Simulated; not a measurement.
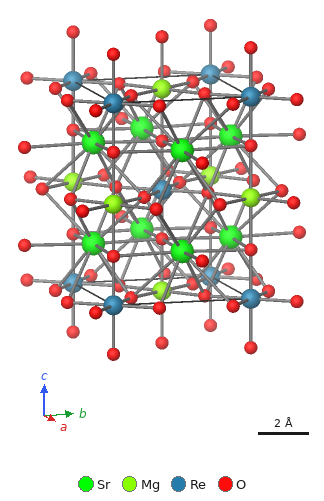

Starting frame of a dynamics run of a 20-atom cell of Sr₂MgReO₆ (set up in I4/m). Style: ball-and-stick. Shown: the simulation cell, slightly off an axis. Bonds to atoms that aren't drawn are left out.

All numbers below come from DFT PBE, scalar-relativistic, plane waves, PAW.

Input file:
```yaml
accuracy: low
crystal:
  lattice:
    - [5.733055, 0.0, 0.0]
    - [0.0, 5.733055, 0.0]
    - [0.0, 0.0, 8.196916]
  atoms:
    - { symbol: Sr, position: [0.5, 0.0, 0.25] }
    - { symbol: Sr, position: [0.0, 0.5, 0.25] }
    - { symbol: Mg, position: [0.0, 0.0, 0.5] }
    - { symbol: Re, position: [0.0, 0.0, 0.0] }
    - { symbol: O, position: [0.0, 0.0, 0.242444] }
    - { symbol: O, position: [0.0, 0.0, 0.757556] }
    - { symbol: O, position: [0.2909565, 0.2261565, 0.5] }
    - { symbol: O, position: [0.2090435, 0.2738435, 0.0] }
    - { symbol: O, position: [0.7738435, 0.2909565, 0.5] }
    - { symbol: O, position: [0.7261565, 0.2090435, 0.0] }
    - { symbol: Sr, position: [0.0, 0.5, 0.75] }
    - { symbol: Sr, position: [0.5, 0.0, 0.75] }
    - { symbol: Mg, position: [0.5, 0.5, 0.0] }
    - { symbol: Re, position: [0.5, 0.5, 0.5] }
    - { symbol: O, position: [0.5, 0.5, 0.742444] }
    - { symbol: O, position: [0.5, 0.5, 0.257556] }
    - { symbol: O, position: [0.7909565, 0.7261565, 0.0] }
    - { symbol: O, position: [0.7090435, 0.7738435, 0.5] }
    - { symbol: O, position: [0.2738435, 0.7909565, 0.0] }
    - { symbol: O, position: [0.2261565, 0.7090435, 0.5] }
basis:
  ecutwfc: 420.0
kpoints:
  mp_grid: { grid: [2, 2, 1] }
hamiltonian:
  xc: pbe
scf:
  occupations: { method: fermi_dirac, width: 0.002 }
  lower_state_search: "off"
  max_iter: 78
md:
  timestep: 1
  n_steps: 200
  ensemble: nvt_langevin
  temperature: 1500.0
  initial_velocities: maxwell_boltzmann
  seed: 849443
  friction: 0.01
```

Launched with:
```bash
dft run input.yaml --threads 1 --pin off --max-ram 3072MiB --backend cpu --events-out ev --progress --plain --runs-dir out
```

### Predict how the run goes.

Over the second half the temperature averages 1273 K (spread ±125 K). The potential energy still changes at the end, so equilibrium isn't shown. The potential energy in the second half lies on average 127 meV per atom above the first frame. Root-mean-square distances from the starting positions over the second half, with the common drift of all atoms taken out: O 0.46 Å, Sr 0.24 Å, Re 0.23 Å, Mg 0.22 Å. Against the typical shortest distance between atoms in the first frame, about 2.0 Å these are wide excursions, but the first-neighbour bonds of the start all hold: the network flexes, or its layers or units shift against each other, without breaking. The smearing is very narrow for so coarse a k-point mesh, which makes the forces of a metal noisy.

Along the run (each row but the first and the last is the mean over the interval that it begins):

```json
{"time (fs)": "0.0", "potential energy (meV/atom)": "0.0", "T (K)": "1425"}
{"time (fs)": "25.0", "potential energy (meV/atom)": "122.8", "T (K)": "1005"}
{"time (fs)": "50.0", "potential energy (meV/atom)": "115.9", "T (K)": "1295"}
{"time (fs)": "75.0", "potential energy (meV/atom)": "163.8", "T (K)": "1170"}
{"time (fs)": "100.0", "potential energy (meV/atom)": "138.5", "T (K)": "1392"}
{"time (fs)": "125.0", "potential energy (meV/atom)": "141.6", "T (K)": "1228"}
{"time (fs)": "150.0", "potential energy (meV/atom)": "128.5", "T (K)": "1161"}
{"time (fs)": "175.0", "potential energy (meV/atom)": "102.1", "T (K)": "1314"}
{"time (fs)": "200.0", "potential energy (meV/atom)": "75.6", "T (K)": "1203"}
```

The paths of the atoms:

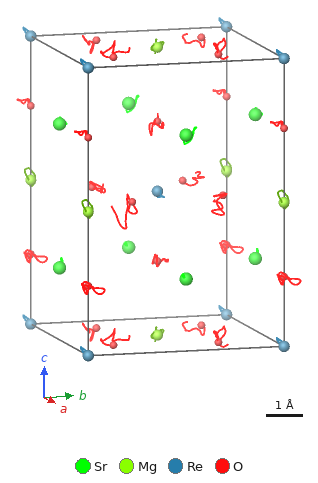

Limits of the set-up: the k-point mesh may be coarse for a cell with partly filled bands; the program's low-accuracy preset was used.

Timing: the PBE dynamics run behind this (20 atoms in its input) took 8.5 min of wall time on one thread of Intel Xeon 6975P-C (Granite Rapids), with a peak memory of 0.65 GiB. The host was shared with other jobs. The program was a development build.
